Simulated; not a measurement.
## Energy of Al₃Cu along a strain of the cell

System: Al₃Cu (P4/mmm, 4 atoms in the cell).
Method: DFT LDA, scalar-relativistic, plane waves, PAW, PAW set soft_1, no spin polarisation.

The 5 runs differ only in the geometry, by a strain of the cell at fixed fractional positions. Against run 3, the strain is εxx = −0.52 η, εyy = −0.52 η and εzz = η. The structure derives from a Materials Project entry.

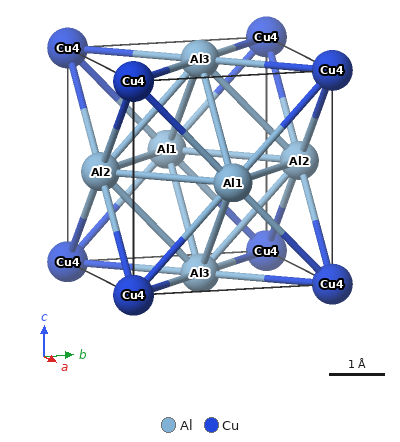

Figure 1. The structure of run 3 (ball-and-stick view of the cell of the calculation, seen slightly off an axis; atoms are numbered from 1 in the order of the input).

### Input of run 3
```yaml
crystal:
  lattice:
    - [3.8099704807, 0.0, 0.0]
    - [0.0, 3.8099704807, 0.0]
    - [0.0, 0.0, 3.9446985308]
  atoms:
    - { symbol: Al, position: [0.0, 0.5, 0.5] }
    - { symbol: Al, position: [0.5, 0.0, 0.5] }
    - { symbol: Al, position: [0.5, 0.5, 0.0] }
    - { symbol: Cu, position: [0.0, 0.0, 0.0] }
basis:
  ecutwfc: 520.0
kpoints:
  mp_grid: { grid: [10, 10, 10] }
hamiltonian:
  xc: lda
  pseudopotentials: { kind: paw, paw: { folder: soft_1 } }
scf:
  occupations: { method: gaussian, width: 0.15 }
output:
  forces: true
  stress: true
  eigenvalues: true
```

Command:
```bash
dft run input.yaml --threads 2 --pin off --max-ram 4096MiB --backend cpu --events-out ev --progress --plain --runs-dir out
```

Lattice vectors (Å) and fractional positions of run 3:
```
   3.809970    0.000000    0.000000
   0.000000    3.809970    0.000000
   0.000000    0.000000    3.944699
Al  0.000000  0.500000  0.500000
Al  0.500000  0.000000  0.500000
Al  0.500000  0.500000  0.000000
Cu  0.000000  0.000000  0.000000
```

Run 2 differs from it as follows:
```diff
-    - [3.8099704807, 0.0, 0.0]
-    - [0.0, 3.8099704807, 0.0]
-    - [0.0, 0.0, 3.9446985308]
+    - [3.8997891807, 0.0, 0.0]
+    - [0.0, 3.8997891807, 0.0]
+    - [0.0, 0.0, 3.7650611306]
```

### Results, with one run withheld

```csv
run,strain parameter η (%),"free energy per atom, from the lowest run given (meV)",pressure (GPa)
1,−6.8406,12.96,0.40
2,−4.5539,?,?
3,0.0000,0.00,0.13
4,2.2867,13.45,0.48
5,4.5637,32.77,1.12
```

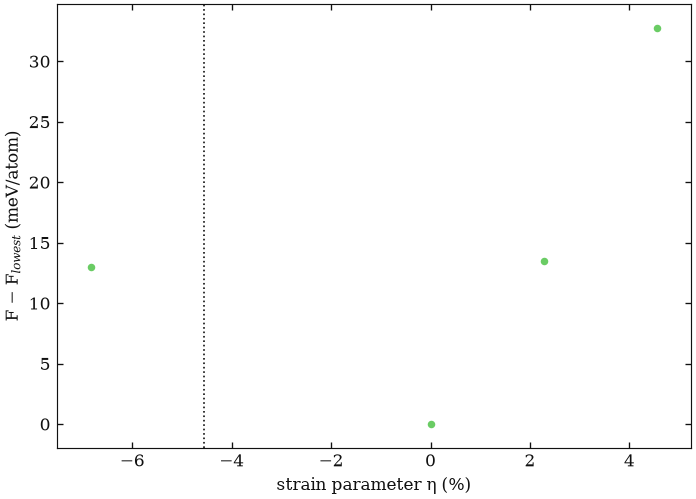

Figure 2. Free energy per atom of the runs given; the dotted line marks run 2.

Fit the runs given and predict run 2.

A quadratic polynomial in the coordinate, fitted to the 4 runs given, misses them by at most 0.73 meV per atom. With x = η − 0.0024, it reads F = 0.49427 + 3.5586 x + 0.7852 x² (meV per atom). At run 2 it gives 0.58 meV per atom, and the run itself gives −0.12. The fit has its minimum at η = −2.2636 %.

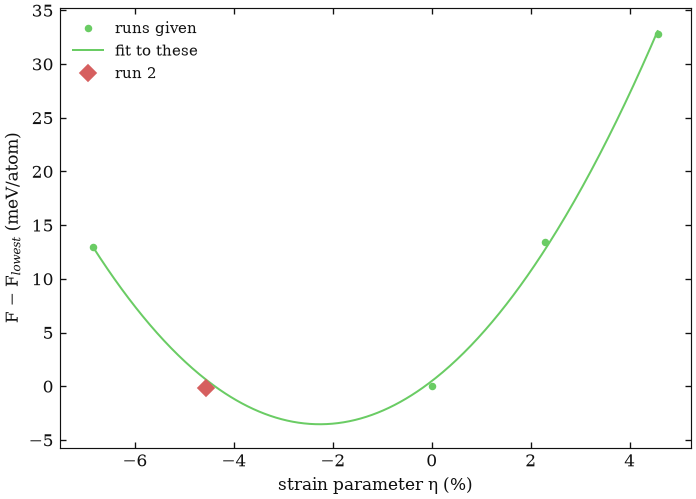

Figure 3. The fit and the withheld run.

### Output, shortened to warnings, some set-up lines, iterations and results (run 2)
```
Warning: [file] the record states the generating functional pbe (its physics header spells it `PBE`), which answers neither for hamiltonian.xc's functional nor for the lda family's — results may be inconsistent (PPs are generated against a specific XC)
Warning: [file] the record states the generating functional pbe (its physics header spells it `PBE`), which answers neither for hamiltonian.xc's functional nor for the lda family's — results may be inconsistent (PPs are generated against a specific XC)
Basis set: ecut = 520 eV, 1527 PW (Γ)
Symmetry: 16 space group operations
k-points: 126 of 1000
Initial density: superposition of atomic densities (chi_scale 0.1, normalization cell, long waves kept (reshape's long-wave potential 0.00 eV rms))
[...]
SCF iter   1: F=—  HF=-8099.727225 eV  |F-HF|=—  |Δ(HF+E_count)|=         —  Δρ=4.20e-1  dr2=7.75e1  ethr=3.10e-3  ⟨swp⟩=5.9  Hψ=11662  notcnv=0
SCF iter   2: F=—  HF=-8095.901939 eV  |F-HF|=—  |Δ(HF+E_count)|=    3.83e0  Δρ=1.66e-1  dr2=1.41e1  ethr=3.10e-3  ⟨swp⟩=2.2  Hψ=5562  notcnv=0
SCF iter   3: F=—  HF=-8094.858115 eV  |F-HF|=—  |Δ(HF+E_count)|=    1.04e0  Δρ=7.28e-2  dr2=3.14e0  ethr=3.10e-3  ⟨swp⟩=2.1  Hψ=3921  notcnv=0  defer=9
SCF iter   4: F=—  HF=-8094.554923 eV  |F-HF|=—  |Δ(HF+E_count)|=   3.03e-1  Δρ=3.01e-2  dr2=5.84e-1  ethr=3.10e-3  ⟨swp⟩=2.1  Hψ=3538  notcnv=0  defer=10
SCF iter   5: F=—  HF=-8094.463950 eV  |F-HF|=—  |Δ(HF+E_count)|=   9.10e-2  Δρ=8.72e-3  dr2=3.58e-2  ethr=2.09e-3  ⟨swp⟩=2.1  Hψ=3618  notcnv=0  defer=12
SCF iter   6: F=—  HF=-8094.463346 eV  |F-HF|=—  |Δ(HF+E_count)|=   6.04e-4  Δρ=3.43e-3  dr2=6.09e-3  ethr=1.28e-4  ⟨swp⟩=1.0  Hψ=2607  notcnv=0  defer=12
SCF iter   7: F=—  HF=-8094.462333 eV  |F-HF|=—  |Δ(HF+E_count)|=   1.01e-3  Δρ=8.44e-4  dr2=2.64e-4  ethr=2.17e-5  ⟨swp⟩=2.2  Hψ=3284  notcnv=0  defer=12
SCF iter   8: F=—  HF=-8094.462316 eV  |F-HF|=—  |Δ(HF+E_count)|=   1.68e-5  Δρ=3.43e-4  dr2=5.50e-5  ethr=9.44e-7  ⟨swp⟩=1.0  Hψ=2252  notcnv=0  defer=12
SCF iter   9: F=—  HF=-8094.462307 eV  |F-HF|=—  |Δ(HF+E_count)|=   9.04e-6  Δρ=1.03e-4  dr2=5.21e-6  ethr=1.97e-7  ⟨swp⟩=1.0  Hψ=2252  notcnv=0  defer=12
SCF iter  10: F=-8094.462306 eV  HF=-8094.462306 eV  |F-HF|=8.92e-8  |Δ(HF+E_count)|=   7.42e-7  Δρ=1.48e-5  dr2=9.33e-8  ethr=3.57e-10  ⟨swp⟩=4.0  Hψ=10200  notcnv=0
SCF 1 converged in 10 iterations: F = -8094.462306 eV  dr2 = 9.33e-8
SCF converged after 10 iterations
Free energy (F): -8094.462306 eV
Harris-Foulkes:  -8094.462306 eV  (|F-HF|=8.92e-8)
Internal energy: -8094.447390 eV  (E = F + TS)
E sigma→0 (E₀):  -8094.454848 eV
Entropy (-TS):   -0.014917 eV (-3.729 meV/atom)
Fermi energy:    10.339070 eV
--- Per-component energies (eV) ---
  E_band       = -444.617505
  E_kinetic    = 334.703876
  E_local      = -6436.347858  (includes V_loc(G=0)·N_el)
  E_nonlocal   = 923.828278
  E_hartree    = 2833.251128
  E_xc         = -183.128925
  E_vxc        = -180.383434  (∫ρ·V_xc dr)
  E_paw        = -3080.656593  (= ΣΔE_a)
  E_vpaw       = -752.888648  (= ΣTr[D̂ρ^β])
  E_aug_tail   = 0.000343  (compensation charges beyond the density's cutoff)
  E_ewald      = -2486.714448
  E_core_change = 0.616811  (= ΣΔE_core)
  E_smearing   = -0.014917  (= −TS)
  E_closure    = -0.000000  (closes the sum)
  Σ components = -8094.462306   (vs F -8094.462306, Δ=0.00e0)
--- Forces (eV/Å), atoms counted from 1 ---
  atom   1  Al     0.00000000    -0.00000000     0.00000000
  atom   2  Al    -0.00000000    -0.00000000    -0.00000000
  atom   3  Al     0.00000000    -0.00000000    -0.00000000
  atom   4  Cu     0.00000000     0.00000000     0.00000000
  max |Σ_I F_I| component: 4.14e-30 eV/Å
--- Stress (GPa, compression-positive) ---
       -1.444443       0.000000       0.000000
        0.000000      -1.444443       0.000000
        0.000000       0.000000       3.234508
  P = ⅓ Tr σ = 0.1152 GPa (1.152 kbar)
```

Warnings of the run: the PAW datasets were made with another functional.

Time and hardware: 5 timed runs behind this (LDA single point; inputs of 4 atoms) needed 10 to 11 s of wall time each (median 11 s), on 2 threads of Arm Neoverse N1. The hosts were shared, so the times are rough. The program was a development build.
